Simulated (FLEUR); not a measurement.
# A series of single points on CdSe

System: CdSe (P6₃mc, 4 atoms in the cell).
Method: Kohn-Sham DFT of a periodic cell, PBEsol, all-electron, no spin polarisation (FLEUR MaX-R8.1 (later development tree)).

The 7 runs differ only in the geometry, by an even scaling of the cell at fixed fractional positions. The structure derives from an entry of the Crystallography Open Database.

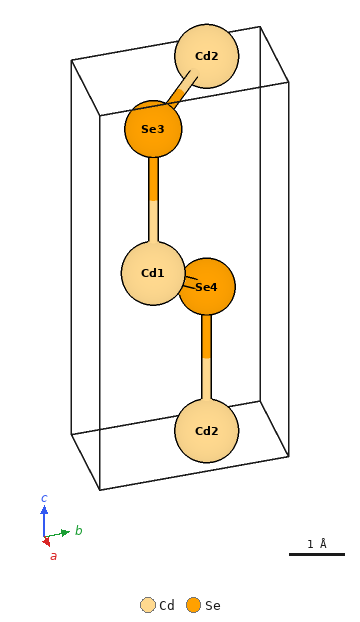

Figure 1. The structure of run 4 (ball-and-stick view of the cell of the calculation, seen at an oblique angle; atoms are numbered from 1 in the order of the input). An atom can appear more than once, as a periodic image.

### Input of run 4
```
<?xml version="1.0" encoding="UTF-8" standalone="no"?>
<fleurInput fleurInputVersion="0.39">
   <comment>
      CdSe                                                                                                
   </comment>
   <calculationSetup>
      <cutoffs Kmax="4.8" Gmax="14.9" GmaxXC="14.9" numbands="0"/>
      <scfLoop itmax="60" minDistance="0.00001" maxIterBroyd="15" imix="Anderson" alpha="0.05" precondParam="0.0" spinf="2.0" sdNocoIR="T"/>
      <coreElectrons ctail="T" frcor="F" kcrel="0" coretail_lmax="0"/>
      <xcFunctional name="PBEs" relativisticCorrections="F"/>
      <magnetism jspins="1"/>
      <soc l_soc="F" theta="0.0" phi="0.0" spav="F"/>
      <expertModes spex="0" secvar="F"/>
      <geometryOptimization l_f="F" forcealpha="1.0" forcemix="BFGS" epsdisp="0.00001" epsforce="0.00001"/>
      <ldaU l_linMix="F" mixParam="0.05" spinf="1.0"/>
   </calculationSetup>
   <cell>
      <bzIntegration valenceElectrons="72.0" mode="hist" fermiSmearingEnergy="0.00183747">
         <kPointListSelection listName="default-1"/>
         <!-- k-points included here -->
         <xi:include xmlns:xi="http://www.w3.org/2001/XInclude" href="kpts.xml"> </xi:include>
      </bzIntegration>
      <!-- symmetry operations included here -->
      <xi:include xmlns:xi="http://www.w3.org/2001/XInclude" href="sym.xml"> </xi:include>
      <bulkLattice scale="1.0">
         <bravaisMatrix>
            <row-1>    8.1258223357799988     0.0000000000000000     0.0000000000000000</row-1>
            <row-2>   -4.0629111678899994     7.0371685694753445     0.0000000000000000</row-2>
            <row-3>    0.0000000000000000     0.0000000000000000    13.2658773946919979</row-3>
         </bravaisMatrix>
      </bulkLattice>
   </cell>
   <atomSpecies>
      <species name="Cadmium (Cd)" element="Cd" atomicNumber="48">
         <mtSphere radius="2.4" gridPoints="817" logIncrement="0.016"/>
         <atomicCutoffs lmax="10" lnonsphr="10"/>
         <electronConfig flipSpins="F">
            <coreConfig>(1s1/2) (2s1/2) (2p1/2) (2p3/2) (3s1/2) (3p1/2) (3p3/2) (3d3/2) (3d5/2)</coreConfig>
            <valenceConfig>(4s1/2) (4p1/2) (4p3/2) (5s1/2) (4d3/2) (4d5/2)</valenceConfig>
         </electronConfig>
         <energyParameters s="5" p="5" d="4" f="4"/>
         <lo type="SCLO" l="0" n="4" eDeriv="0"/>
         <lo type="SCLO" l="1" n="4" eDeriv="0"/>
         <lo type="SCLO" l="1" n="4" eDeriv="1"/>
         <lo type="SCLO" l="2" n="4" eDeriv="2"/>
         <lo type="SCLO" l="3" n="4" eDeriv="2"/>
      </species>
      <species name="Selenium (Se)" element="Se" atomicNumber="34">
         <mtSphere radius="2.04" gridPoints="695" logIncrement="0.018"/>
         <atomicCutoffs lmax="8" lnonsphr="8"/>
         <electronConfig flipSpins="F">
            <coreConfig>(1s1/2) (2s1/2) (2p1/2) (2p3/2) (3s1/2) (3p1/2) (3p3/2)</coreConfig>
            <valenceConfig>(3d3/2) (3d5/2) (4s1/2) (4p1/2) (4p3/2)</valenceConfig>
            <stateOccupation state="(4p1/2)" spinUp="0.666667" spinDown="0.666667"/>
            <stateOccupation state="(4p3/2)" spinUp="1.333333" spinDown="1.333333"/>
         </electronConfig>
         <energyParameters s="4" p="4" d="4" f="4"/>
         <lo type="SCLO" l="2" n="3" eDeriv="0"/>
         <lo type="SCLO" l="0" n="4" eDeriv="2"/>
         <lo type="SCLO" l="1" n="4" eDeriv="2"/>
         <lo type="SCLO" l="3" n="4" eDeriv="2"/>
      </species>
   </atomSpecies>
   <atomGroups>
      <atomGroup species="Cadmium (Cd)">
         <relPos label="                   1">-1.000/3.000 1.000/3.000 1.000/2.000</relPos>
         <relPos label="                   2">1.000/3.000 -1.000/3.000 .0000000000</relPos>
         <force calculate="T" relaxXYZ="TTT"/>
      </atomGroup>
      <atomGroup species="Selenium (Se)">
         <relPos label="                   3">-1.000/3.000 1.000/3.000 -.1150000000</relPos>
         <relPos label="                   4">1.000/3.000 -1.000/3.000 .3850000000</relPos>
         <force calculate="T" relaxXYZ="TTT"/>
      </atomGroup>
   </atomGroups>
   <output dos="F" band="F" slice="F">
      <checks vchk="F" cdinf="F"/>
      <bandDOS minEnergy="-.5*Htr" maxEnergy="0.5*Htr" sigma="0.015" storeEVData="T"/>
      <vacuumDOS vacdos="F" integ="F" star="F" nstars="0" locx1="0.0" locy1="0.0" locx2="0.0" locy2="0.0" nstm="0" tworkf="0.0"/>
      <unfoldingBand unfoldBand="F" supercellX="1" supercellY="1" supercellZ="1"/>
      <plotting iplot="0" polar="F">
         <plot TwoD="T" vec1="  1.0  0.0  0.0" vec2="  0.0  1.0  0.0" vec3="  0.0  0.0  1.0" zero="  0.0  0.0  0.0" file="plot"/>
      </plotting>
      <chargeDensitySlicing numkpt="0" minEigenval="0.0" maxEigenval="0.0" nnne="0" pallst="F"/>
      <specialOutput eonly="F"/>
      <moessbauerParams electricFieldGradient="T" isomerShift="T" coreHyperfine="T" valenceHyperfine="T"/>
      <magneticCircularDichroism mcd="F" energyLo="-10.0" energyUp="0.0"/>
   </output>
  <!-- We include the file relax.xml here to enable relaxations (see documentation) -->
  <xi:include xmlns:xi="http://www.w3.org/2001/XInclude" href="relax.xml"> <xi:fallback/> </xi:include>
</fleurInput>
```

Command:
```bash
inpgen -f crystal.txt -profile fastHighL; mpirun -n 4 fleur_MPI -pe_per_kpt 1
```

Run 2 has the same physical settings and fractional positions; its lattice vectors (Å) are:
```
   4.241885    0.000000    0.000000
  -2.120942    3.673580    0.000000
   0.000000    0.000000    6.925124
```

### Results, with one run withheld

```csv
run,volume per atom (Å³),"free energy per atom, from the lowest run given (meV)",gap on the mesh (eV)
1,26.416,20.51,0.70
2,26.978,?,?
3,27.540,2.54,0.62
4,28.102,0.00,0.58
5,28.665,1.16,0.54
6,29.227,5.60,0.50
7,29.789,12.98,0.46
```

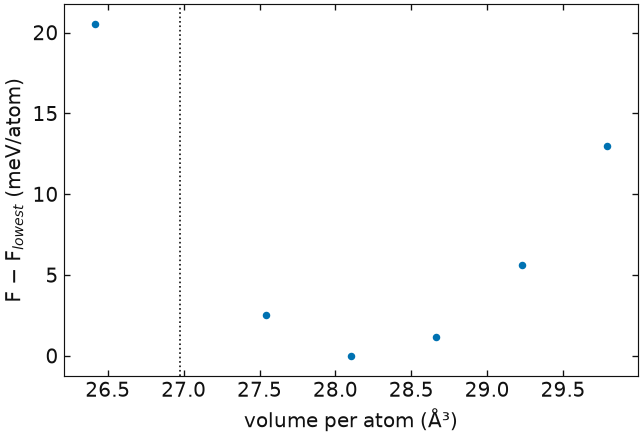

Figure 2. Free energy per atom of the runs given; the dotted line marks run 2.

Fit the runs given and predict run 2.

A cubic polynomial in V^(−2/3) (the Birch–Murnaghan form), fitted to the 6 runs given, misses them by under 0.01 meV per atom. With x = V^(−2/3) − 0.10780 Å⁻², it reads F = −0.033048 − 247.59 x + 8.7647e+05 x² + 2.9316e+06 x³ (meV per atom). At run 2 it gives 9.21 meV per atom, and the run itself gives 9.21. The fit has its minimum at 28.198 Å³ per atom, where V d²F/dV² gives 51.6 GPa. Cell shape and fractional positions are held, so this is the stiffness under even scaling; the relaxed bulk modulus wasn't computed. The gap on the mesh goes, without turning, from 0.70 eV in run 1 to 0.46 eV in run 7; run 2 has 0.66 eV. These are gaps of this functional on this mesh, which can miss the band edges; they aren't the measured gap.

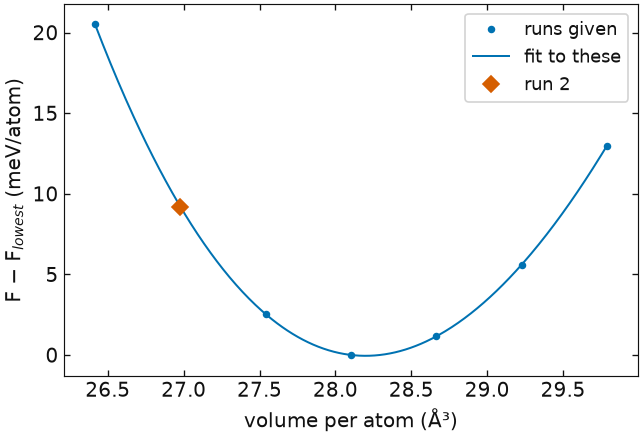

Figure 3. The fit and the withheld run.

### Output (run 2)
```
Welcome to FLEUR        (www.flapw.de)
      MaX-Release 8.1          (www.max-centre.eu)

 ========== k-point set info ==========
 Selected k-point list: default-1
 k-point list type: mesh
 7 x 7 x 4
 Number of k points: 24

 ------------Calculation Setup---------------------------
 Number of MPI-tasks      :            4
 Number of PE/node        :            4
 Number of OMP-threads    :            1
 Using exactly            1  PE per kpt
 Using exactly            1  PE per kpt
 Using exactly            1  PE per kpt
 k-points in parallel     :            4
 pe's per k-point         :            1
 No of k-point loops      :            6
 Using exactly            1  PE per kpt
 Eigenvalue solver        :       lapack
 Number of basis functions:         1524
 Approximate size of matrices (H+S) per k-point:         0.069 GB
 --------------------------------------------------------

 Iteration:     1   Distance:       6.19776797 me/bohr^3

 Iteration:     2   Distance:       5.60573064 me/bohr^3

 Iteration:     3   Distance:       3.25113552 me/bohr^3

 Iteration:     4   Distance:       1.15489380 me/bohr^3

 Iteration:     5   Distance:       0.89348827 me/bohr^3

 Iteration:     6   Distance:       0.16445318 me/bohr^3

 Iteration:     7   Distance:       0.06514051 me/bohr^3

 Iteration:     8   Distance:       0.05391814 me/bohr^3

 Iteration:     9   Distance:       0.00531640 me/bohr^3

 Iteration:    10   Distance:       0.00478674 me/bohr^3

 Iteration:    11   Distance:       0.00098916 me/bohr^3

 Iteration:    12   Distance:       0.00026677 me/bohr^3

 Iteration:    13   Distance:       0.00021695 me/bohr^3

 Iteration:    14   Distance:       0.00005715 me/bohr^3

 Iteration:    15   Distance:       0.00001772 me/bohr^3

 Iteration:    16   Distance:       0.00001524 me/bohr^3

 Iteration:    17   Distance:       0.00000384 me/bohr^3

 ********************************************************************
 Run finished successfully
 Stop message:
   all done
 ********************************************************************
```

Wall-clock times with 4 atoms in the input: PBEsol equation of state (6 runs), 4.8 to 6.7 min each; PBEsol single point, 6.5 min. They ran on 4 MPI ranks of Intel Xeon Platinum 8375C (Ice Lake). This isn't a like-for-like benchmark. The hosts were shared with other jobs, which can slow a run.
